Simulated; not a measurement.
## Run report: Ta$_{2}$N, single-point calculation (part 2 of 2)

Ta$_{2}$N (9 atoms in the cell); DFT r2SCAN, scalar-relativistic, plane waves, PAW, spin-polarised; cutoff 500 eV, 6×6×4 k-mesh, Gaussian smearing of 0.1 eV, collinear spins. The structure derives from a Materials Project entry. It belongs to a series of runs on one base structure; here: structure listed in a database for this formula (P-31m, No. 162).

Geometry of the input (Å; fractional positions):
```
5.2966  0.0000  0.0000
-2.6483  4.5870  0.0000
0.0000  0.0000  4.9392
Ta 0.6664  0.6664  0.7536
Ta -0.0000  0.3336  0.7536
Ta 0.3336  0.0000  0.7536
Ta 0.3336  0.3336  0.2464
Ta -0.0000  0.6664  0.2464
Ta 0.6664  0.0000  0.2464
N  0.6667  0.3333  0.5000
N  0.3333  0.6667  0.5000
N  0.0000  0.0000  0.0000
```

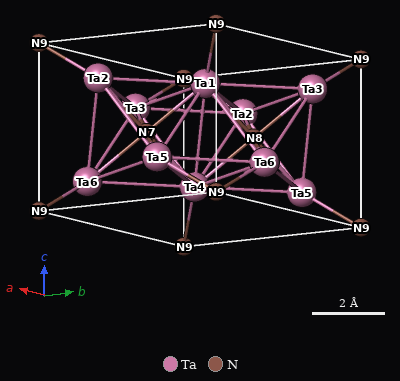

The structure (ball-and-stick view of the cell of the calculation, seen at an oblique angle; atoms are numbered from 1 in the order of the input).

### Log, continued
```
SCF iter   1: F=-60828.412197 eV  HF=-60828.152590 eV  |F-HF|=2.60e-1  |Δ(HF+E_count)|=         —  Δρ=4.98e-2 (↑4.98e-2 ↓4.36e-2)  dr2=3.07e0  dr2_τ=2.61e-1  dr2_m=1.85e0  M=0.647 μB ∫|m|=0.923 μB  β_m=0.30  ethr=3.10e-3  ⟨swp⟩=5.9  Hψ=11178  notcnv=0
preconditioner: auto → Kerker (q_TF=auto, 2.615 Å⁻¹)  [metal: Δε(μ)=0.040 eV  Ē_g=9.069 eV  σ=0.100 eV  W_gap=0.22  n_scr=28 (ndim 8)  ℏωp=22.7 eV  f_vac=0.000  D(μ)=3.09/eV (n_scr^D=20)]
spin=Collinear: Kerker preconditioning applied to the charge; magnetization (m = ρ↑ − ρ↓) channel mixes plain (no charge-response kernel on spin).
SCF iter   2: F=-60829.013656 eV  HF=-60829.011345 eV  |F-HF|=2.31e-3  |Δ(HF+E_count)|=   8.59e-1  Δρ=3.69e-2 (↑3.69e-2 ↓3.24e-2)  dr2=1.92e0  dr2_τ=2.47e-2  dr2_m=9.71e-1  M=0.461 μB ∫|m|=0.721 μB  β_m=0.30  ethr=3.10e-3  ⟨swp⟩=2.0  Hψ=3765  notcnv=0  defer=247  κ⁻¹=1.0e0(r=1)
SCF iter   3: F=-60829.617128 eV  HF=-60829.368169 eV  |F-HF|=2.49e-1  |Δ(HF+E_count)|=   3.57e-1  Δρ=2.21e-2 (↑2.13e-2 ↓2.21e-2)  dr2=1.38e-1  dr2_τ=1.05e-2  dr2_m=4.97e-1  M=0.361 μB ∫|m|=0.585 μB  β_m=0.30  ethr=2.06e-3  ⟨swp⟩=3.8  Hψ=5165  notcnv=0  defer=319  κ⁻¹=1.6e-2(r=2)
SCF iter   4: F=-60829.664531 eV  HF=-60829.531050 eV  |F-HF|=1.33e-1  |Δ(HF+E_count)|=   1.63e-1  Δρ=1.63e-2 (↑1.52e-2 ↓1.63e-2)  dr2=5.77e-2  dr2_τ=3.46e-3  dr2_m=2.62e-1  M=0.271 μB ∫|m|=0.463 μB  β_m=0.30  ethr=1.49e-4  ⟨swp⟩=1.8  Hψ=3645  notcnv=0  defer=301  κ⁻¹=5.4e-3(r=3)
SCF iter   5: F=-60829.697395 eV  HF=-60829.601480 eV  |F-HF|=9.59e-2  |Δ(HF+E_count)|=   7.04e-2  Δρ=1.14e-2 (↑1.14e-2 ↓1.13e-2)  dr2=7.61e-3  dr2_τ=2.14e-3  dr2_m=1.38e-1  M=0.209 μB ∫|m|=0.371 μB  β_m=0.30  ethr=6.20e-5  ⟨swp⟩=2.0  Hψ=3835  notcnv=0  defer=301  κ⁻¹=1.6e-4(r=4)
SCF iter   6: F=-60829.703510 eV  HF=-60829.651336 eV  |F-HF|=5.22e-2  |Δ(HF+E_count)|=   4.99e-2  Δρ=8.25e-3 (↑8.25e-3 ↓8.17e-3)  dr2=1.40e-3  dr2_τ=8.44e-4  dr2_m=7.38e-2  M=0.159 μB ∫|m|=0.297 μB  β_m=0.30  ethr=8.18e-6  ⟨swp⟩=2.4  Hψ=4258  notcnv=0  defer=301  κ⁻¹=3.2e-5(r=5)
SCF iter   7: F=-60829.706910 eV  HF=-60829.678016 eV  |F-HF|=2.89e-2  |Δ(HF+E_count)|=   2.67e-2  Δρ=6.06e-3 (↑6.06e-3 ↓5.95e-3)  dr2=2.02e-4  dr2_τ=4.24e-4  dr2_m=3.96e-2  M=0.122 μB ∫|m|=0.239 μB  β_m=0.35  ethr=1.50e-6  ⟨swp⟩=2.1  Hψ=4819  notcnv=0  defer=301
Mixer restart at iter 7: flushing history
spin-set hold released at iteration 7 (site moments contracting): the magnetisation degrees of freedom join the quasi-Newton model from the next iteration; the mixer history was flushed
SCF iter   8: F=-60829.709064 eV  HF=-60829.694827 eV  |F-HF|=1.42e-2  |Δ(HF+E_count)|=   1.68e-2  Δρ=4.20e-3 (↑4.20e-3 ↓4.15e-3)  dr2=1.14e-4  dr2_τ=2.13e-4  dr2_m=1.91e-2  M=0.090 μB ∫|m|=0.186 μB  β_m=0.83  ethr=2.17e-7  ⟨swp⟩=2.8  Hψ=5878  notcnv=0  defer=301  κ⁻¹=1.0e0(r=1)
SCF iter   9: F=-60829.711942 eV  HF=-60829.711648 eV  |F-HF|=2.94e-4  |Δ(HF+E_count)|=   1.68e-2  Δρ=3.63e-4 (↑3.57e-4 ↓3.63e-4)  dr2=1.72e-5  dr2_τ=5.93e-6  dr2_m=1.38e-4  M=0.011 μB ∫|m|=0.040 μB  β_m=0.30  ethr=1.22e-7  ⟨swp⟩=3.2  Hψ=6103  notcnv=0  defer=301  κ⁻¹=1.4e-3(r=2)
SCF iter  10: F=-60829.712075 eV  HF=-60829.711975 eV  |F-HF|=1.01e-4  |Δ(HF+E_count)|=   3.27e-4  Δρ=9.22e-5 (↑9.22e-5 ↓7.96e-5)  dr2=7.06e-6  dr2_τ=2.00e-7  dr2_m=6.39e-6  M=0.002 μB ∫|m|=0.011 μB  β_m=0.33  ethr=1.84e-8  ⟨swp⟩=3.0  Hψ=5998  notcnv=0  defer=309  κ⁻¹=1.8e-4(r=3)
SCF iter  11: F=-60829.712087 eV  HF=-60829.712041 eV  |F-HF|=4.64e-5  |Δ(HF+E_count)|=   6.64e-5  Δρ=6.00e-5 (↑6.00e-5 ↓4.95e-5)  dr2=3.75e-6  dr2_τ=7.52e-8  dr2_m=2.41e-6  M=0.000 μB ∫|m|=0.005 μB  β_m=0.66  ethr=7.59e-9  ⟨swp⟩=2.5  Hψ=5066  notcnv=0  defer=313  κ⁻¹=3.4e-5(r=4)
SCF iter  12: F=-60829.712094 eV  HF=-60829.712094 eV  |F-HF|=7.12e-7  |Δ(HF+E_count)|=   5.26e-5  Δρ=1.07e-5 (↑1.07e-5 ↓8.46e-6)  dr2=2.40e-7  dr2_τ=3.04e-9  dr2_m=6.03e-8  M=-0.000 μB ∫|m|=0.001 μB  β_m=0.50  ethr=4.04e-9  ⟨swp⟩=3.0  Hψ=5680  notcnv=0  defer=313  κ⁻¹=2.8e-6(r=5)
SCF iter  13: F=-60829.712094 eV  HF=-60829.712093 eV  |F-HF|=1.51e-6  |Δ(HF+E_count)|=   8.26e-7  Δρ=6.18e-6 (↑6.18e-6 ↓4.55e-6)  dr2=8.02e-8  dr2_τ=1.05e-9  dr2_m=1.93e-8  M=-0.000 μB ∫|m|=0.001 μB  β_m=0.30  ethr=1.08e-10  ⟨swp⟩=12.4  Hψ=12777  notcnv=0  κ⁻¹=1.0e-6(r=6)
SCF iter  14: F=-60829.712094 eV  HF=-60829.712094 eV  |F-HF|=4.58e-7  |Δ(HF+E_count)|=   1.26e-6  Δρ=3.68e-6 (↑3.59e-6 ↓3.68e-6)  dr2=1.87e-8  dr2_τ=7.76e-10  dr2_m=1.18e-8  M=-0.000 μB ∫|m|=0.000 μB  β_m=0.48  ethr=8.62e-11  ⟨swp⟩=4.3  Hψ=8860  notcnv=0  κ⁻¹=7.1e-8(r=7)
iter 15 did not close the SCF: its close was put off for a magnetic moment that had not settled (scf_convergence_deferred on its scf_iter line)
SCF iter  15: F=-60829.712095 eV  HF=-60829.712095 eV  |F-HF|=3.15e-8  |Δ(HF+E_count)|=   4.92e-7  Δρ=1.74e-6 (↑1.65e-6 ↓1.74e-6)  dr2=4.88e-9  dr2_τ=1.22e-10  dr2_m=2.55e-9  M=0.000 μB ∫|m|=0.000 μB  β_m=0.71  ethr=2.01e-11  ⟨swp⟩=4.9  Hψ=9986  notcnv=0  κ⁻¹=4.3e-8(r=8)
iter 16 did not close the SCF: its close was put off for a magnetic moment that had not settled (scf_convergence_deferred on its scf_iter line)
SCF iter  16: F=-60829.712095 eV  HF=-60829.712095 eV  |F-HF|=1.93e-8  |Δ(HF+E_count)|=   1.34e-8  Δρ=4.95e-7 (↑4.95e-7 ↓4.88e-7)  dr2=2.77e-10  dr2_τ=1.35e-11  dr2_m=1.90e-10  M=0.000 μB ∫|m|=0.000 μB  β_m=0.65  ethr=5.25e-12  ⟨swp⟩=1.5  Hψ=8985  notcnv=0  κ⁻¹=7.3e-9(r=8)
SCF iter  17: F=-60829.712095 eV  HF=-60829.712095 eV  |F-HF|=6.63e-9  |Δ(HF+E_count)|=   1.62e-8  Δρ=2.00e-7 (↑2.00e-7 ↓1.76e-7)  dr2=7.80e-11  dr2_τ=2.57e-12  dr2_m=1.56e-11  M=0.000 μB ∫|m|=0.000 μB  ethr=1.00e-12  ⟨swp⟩=1.0  Hψ=8058  notcnv=0
WARN: the starting moments were not kept: the SCF closed with an absolute magnetisation of 4.7e-5 μB, where they sum to 6 μB in size (6 sites). That is at most 0.1 of that sum. Measured as dr2_m measures the in/out step, that magnetisation stands 1.2e-10 eV from none, at or under the dr2_threshold of 1.0e-7 eV: it is no larger than a step whose dr2_m would equal this threshold. The system may hold no moment; this SCF shows only that its start led to no more than that. To try another start: raise the starting moments (crystal.atoms[].spin, magnetization.per_species, magnetization.initial_magnetization, or on a non-collinear deck that types none of these the spinor_matrix: blocks that start its atoms; where the total moment is fixed, keep their sum and leave initial_magnetization as it is; typed ones take the place of any that the run laid by itself, positive ones on a crystal's lanthanoids without a Hubbard term where scf.initial_density.shell_occupations: [] is typed) or, if the notice of its spin-set hold's release reads "site moments contracting" or "site moments show no strong build", lengthen the hold (scf.mixing.spin_hold: { on: { confirm: 4 } }). Each may lead to a state that holds a moment. A second SCF, from the converged charge density, with the starting moments and any scf.initial_density.shell_occupations laid on it anew, would have followed, and was not run: the deck does not ask for one (magnetization.retry_lost_moments is false, the default). To let it run, set magnetization.retry_lost_moments: true and run the deck again, where that key's refused combinations let it; where memory then withholds it, that run's warning says so.
SCF 1 converged in 17 iterations: F = -60829.712095 eV  dr2 = 7.80e-11
  greatest PAW one-centre occupation: 0.998 electrons in one spin orbital (limit 2), on the Ta atom at site 5 (counted from 0), in its partial waves of l = 0
this state was not tested for a lower state beside it, because the mixer in use, unlike msr1, does not test its closes by its own steps (another_mixer; see scf.mixing.algorithm and scf.lower_state_search)
SCF converged after 17 iterations
Magnetization: 0.0000 μB (46.5000 up, 46.5000 down)
Absolute magnetization: 0.0000 μB (∫|ρ↑−ρ↓|, with the PAW one-centre terms)
Spin contamination: 0.0000 ħ² per cell (⟨S²⟩ above its minimum at these occupations)
Per-site moments (μB) at R_I (Å): [(1.3113320134371529e-6, 0.8850684086483007), (1.31133201345469e-6, 0.8850684086483007), (1.3113320134619961e-6, 0.8850684086483007), (1.3113320134543625e-6, 0.8850684086483007), (1.3113320134253298e-6, 0.8850684086483007), (1.3113320134542433e-6, 0.8850684086483007), (-5.911838960133723e-6, 0.892698025949716), (-5.911838960168746e-6, 0.892698025949716), (-5.151978809364034e-6, 0.8850684086483007)]
Free energy (F): -60829.712095 eV
Harris-Foulkes:  -60829.712095 eV  (|F-HF|=6.63e-9)
Internal energy: -60829.702313 eV  (E = F + TS)
E sigma→0 (E₀):  -60829.707204 eV
Entropy (-TS):   -0.009781 eV (-1.087 meV/atom)
Fermi energy:    19.804695 eV
--- Per-component energies (eV) ---
  E_band       = -590.626690
  E_kinetic    = 2605.911162
  E_local      = -3643.436784  (includes V_loc(G=0)·N_el)
  E_nonlocal   = 221.774993
  E_hartree    = 1259.852375
  E_xc         = -1410.649788
  E_vxc        = -1592.041530  (∫ρ·V_xc dr)
  E_paw        = -50925.796816  (= ΣΔE_a)
  E_vpaw       = -783.793789  (= ΣTr[D̂ρ^β])
  E_aug_tail   = 0.000578  (compensation charges beyond the density's cutoff)
  E_vtau       = 81.253932  (kinetic-family band-sum trace: ∫τ·v_τ [+ j·A + Jᵃ·Aᵃ] dr)
  E_ewald      = -8932.731658
  E_core_change = -4.626375  (= ΣΔE_core)
  E_smearing   = -0.009781  (= −TS)
  E_closure    = 0.000000  (closes the sum)
  Σ components = -60829.712095   (vs F -60829.712095, Δ=0.00e0)
--- Forces (eV/Å), atoms counted from 1 ---
  atom   1  Ta     0.01405279     0.02434014    -0.00284654
  atom   2  Ta     0.01405279    -0.02434014    -0.00284654
  atom   3  Ta    -0.02810557    -0.00000000    -0.00284654
  atom   4  Ta    -0.01405279    -0.02434014     0.00284654
  atom   5  Ta    -0.01405279     0.02434014     0.00284654
  atom   6  Ta     0.02810557     0.00000000     0.00284654
  atom   7  N      0.00000000     0.00000000    -0.00000000
  atom   8  N      0.00000000    -0.00000000     0.00000000
  atom   9  N      0.00000000     0.00000000     0.00000000
  max |Σ_I F_I| component: 1.04e-17 eV/Å
--- Stress (GPa, compression-positive) ---
       -1.107878      -0.000000      -0.000000
        0.000000      -1.107878       0.000000
       -0.000000       0.000000      -1.608321
  P = ⅓ Tr σ = -1.2747 GPa (-12.747 kbar)
--- Band table (eV; the first three rows and the last of 48) ---
  k-point 0 ↑: bands = ["-50.5211", "-50.4401", "-50.4258", "-50.4258", "-50.4257", "-50.4257", "-17.1601", "-16.7796", "-16.6089", "-16.6089", "-16.5800", "-16.5800", "-16.5583", "-16.4504", "-16.4242", "-16.3356", "-16.3356", "-16.3049", "-16.3049", "-16.0525", "-16.0525", "-15.9439", "-15.9439", "-15.8960", "0.9833", "2.3633", "2.9518", "10.9472", "12.3141", "12.3141", "12.5786", "12.5786", "13.2349", "13.2349", "13.3503", "13.4397", "13.6651", "16.4833", "16.9960", "16.9960", "17.7400", "17.7400", "17.9753", "19.1200", "19.3132", "19.3132", "19.3986", "19.8246", "19.8246", "20.6702", "20.6702", "21.6556", "21.6556", "22.9397", "22.9698", "23.5304", "23.5304", "23.6431", "23.6431", "23.9569"]
  k-point 1 ↑: bands = ["-50.5095", "-50.4519", "-50.4261", "-50.4261", "-50.4253", "-50.4253", "-17.0401", "-16.7845", "-16.7845", "-16.7310", "-16.5488", "-16.5488", "-16.5366", "-16.4851", "-16.4761", "-16.3352", "-16.3352", "-16.1800", "-16.1800", "-16.0266", "-16.0262", "-16.0262", "-15.9398", "-15.9398", "1.2751", "2.3828", "2.6745", "11.1127", "11.4550", "11.4550", "12.7014", "12.9818", "12.9818", "13.2789", "13.6307", "13.6307", "14.8432", "16.8053", "17.2377", "17.2377", "17.7590", "17.7590", "17.8011", "18.5410", "18.7491", "18.7491", "19.2479", "20.3262", "20.3262", "21.3608", "21.3608", "21.5799", "21.5799", "21.7642", "22.9870", "22.9870", "23.1961", "23.6808", "23.6808", "23.8659"]
  k-point 2 ↑: bands = ["-50.4848", "-50.4767", "-50.4263", "-50.4263", "-50.4252", "-50.4252", "-16.8653", "-16.8653", "-16.7913", "-16.7394", "-16.6356", "-16.6085", "-16.6085", "-16.5748", "-16.3085", "-16.2729", "-16.2656", "-16.2656", "-16.1327", "-16.1327", "-16.0099", "-16.0099", "-15.9217", "-15.9217", "1.8763", "2.0875", "2.4024", "11.0675", "11.0675", "11.3536", "12.2787", "12.8658", "12.8658", "13.2109", "14.0812", "14.0812", "16.6344", "16.6611", "17.2172", "17.3976", "17.3976", "17.9129", "17.9633", "17.9633", "18.3631", "18.3631", "18.9102", "20.5187", "20.5187", "20.8269", "22.0052", "22.0052", "22.1171", "22.1171", "22.7732", "22.7732", "22.9702", "22.9702", "23.8597", "23.9365"]
  k-point 23 ↓: bands = ["-50.4610", "-50.4610", "-50.4601", "-50.4278", "-50.4274", "-50.4274", "-16.9386", "-16.9386", "-16.8333", "-16.6099", "-16.5583", "-16.5583", "-16.5099", "-16.4350", "-16.4350", "-16.2685", "-16.2569", "-16.2569", "-16.1481", "-16.1481", "-16.1264", "-15.9707", "-15.9696", "-15.9696", "2.0882", "2.0882", "2.1508", "11.2000", "11.7169", "11.7169", "12.7537", "12.7537", "13.3090", "13.3768", "13.3768", "13.6964", "15.3403", "16.1470", "16.1470", "16.4159", "16.9207", "16.9207", "18.0715", "18.1742", "18.1742", "19.1245", "19.1245", "20.3958", "21.2405", "21.9490", "21.9490", "22.4892", "22.4892", "22.4972", "23.1854", "23.1854", "23.6339", "23.6339", "23.9906", "23.9906"]
--- Löwdin populations: 9 sites ---
  site symbol       q [e]    m [muB]
     0     Ta     12.5546     0.0000
     1     Ta     12.5546     0.0000
     2     Ta     12.5546     0.0000
     3     Ta     12.5546     0.0000
     4     Ta     12.5546     0.0000
     5     Ta     12.5546     0.0000
     6      N      5.6805    -0.0000
     7      N      5.6805    -0.0000
     8      N      5.6447    -0.0000
  spilling = 0.007170 (of n_electrons = 93.000000)
```

### File populations.tsv
```
# site	symbol	l	j	q_up	q_dn
# orbitals = lowdin
# n_electrons = 93.000000
# spilling = 0.007170
0	Ta	0_5S	-	0.977526	0.977526
0	Ta	0_6S	-	0.339691	0.339691
0	Ta	1_5P	-	2.993004	2.993004
0	Ta	2_5D	-	1.967079	1.967075
1	Ta	0_5S	-	0.977526	0.977526
1	Ta	0_6S	-	0.339691	0.339691
1	Ta	1_5P	-	2.993004	2.993004
1	Ta	2_5D	-	1.967079	1.967075
2	Ta	0_5S	-	0.977526	0.977526
2	Ta	0_6S	-	0.339691	0.339691
2	Ta	1_5P	-	2.993004	2.993004
2	Ta	2_5D	-	1.967079	1.967075
3	Ta	0_5S	-	0.977526	0.977526
3	Ta	0_6S	-	0.339691	0.339691
3	Ta	1_5P	-	2.993004	2.993004
3	Ta	2_5D	-	1.967079	1.967075
4	Ta	0_5S	-	0.977526	0.977526
4	Ta	0_6S	-	0.339691	0.339691
4	Ta	1_5P	-	2.993004	2.993004
4	Ta	2_5D	-	1.967079	1.967075
5	Ta	0_5S	-	0.977526	0.977526
5	Ta	0_6S	-	0.339691	0.339691
5	Ta	1_5P	-	2.993004	2.993004
5	Ta	2_5D	-	1.967079	1.967075
6	N	0_2S	-	0.741443	0.741441
6	N	1_2P	-	2.098799	2.098807
7	N	0_2S	-	0.741443	0.741441
7	N	1_2P	-	2.098799	2.098807
8	N	0_2S	-	0.723464	0.723463
8	N	1_2P	-	2.098870	2.098876
```

### Key numbers

```csv
quantity,value
outcome,converged
space group (tolerance 0.01 Å),P-31m (162)
electrons treated,93
free energy,−60829.7121 eV
Fermi energy,19.805 eV
gap on the k-point mesh,none (metallic)
net moment of the cell,0.00 μB
integrated absolute moment,0.00 μB
pressure,−1.27 GPa
largest force (length of the vector),0.028 eV/Å
hardware,"1 thread of Intel Xeon (Granite Rapids), 192 GiB of memory available, shared host"
wall time,44 s
peak memory,0.91 GiB
```

### Notes

The electronic state found may not be the lowest one. The program warns: starting moments were lost or changed; no lower state was ruled out. Spin–orbit coupling is left out, which matters for Ta.
